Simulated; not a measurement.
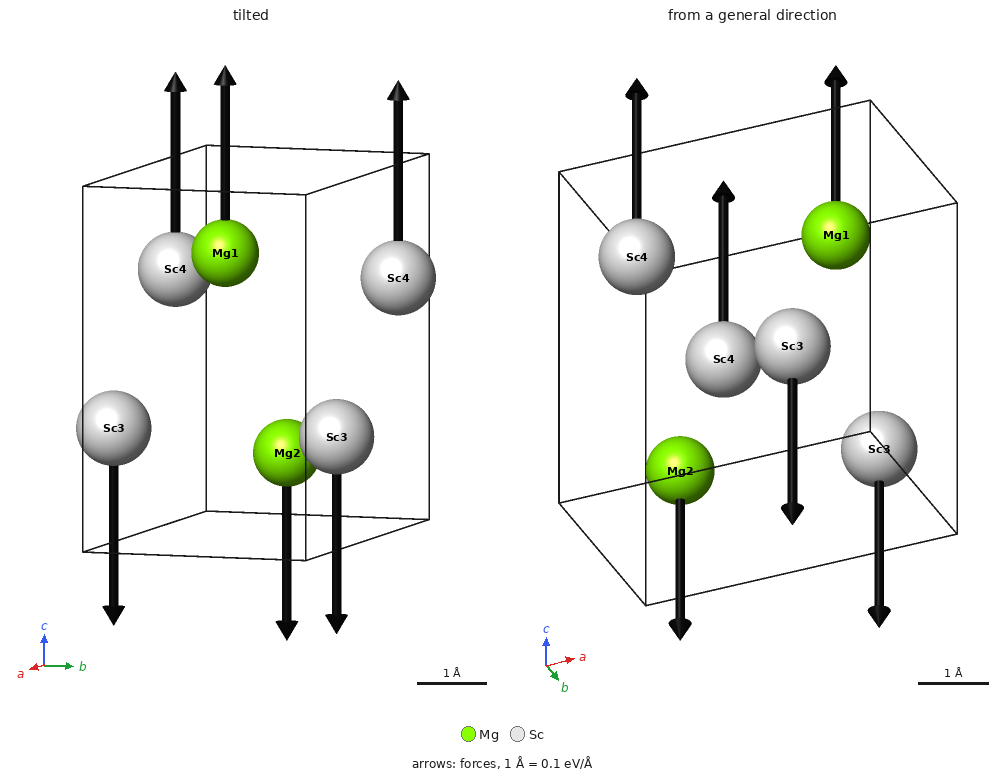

We look at a spheres-only model of the crystal slightly off an axis and from a general direction. The simulation cell is outlined; an atom on or near a face, edge or corner is repeated at each equivalent position. The arrows are the computed forces on the atoms.

System: MgSc. Level of theory: DFT PBE, scalar-relativistic, plane waves, PAW. Settings were a basis cut at 420 eV, an 8×12×8 k-point grid, Gaussian smearing of 0.1 eV, no spin polarisation.

Question: Could this be the end point of a relaxation?

Answer: No. The atoms still feel forces of up to about 0.24 eV/Å, far above a usual threshold of 0.01 to 0.03 eV/Å.

Question: How big are the forces on each element on average?

Answer: Mean magnitudes: about Mg 0.23 eV/Å, Sc 0.24 eV/Å.

The model was built from a structure listed in the Materials Project. The cell was then strained or its atoms displaced on purpose. It was run through an electronic-structure code as a DFT input.

The PBE single point behind this (4 atoms in its input) took 17 s of wall time on one thread (processor not recorded). The program was a development build.
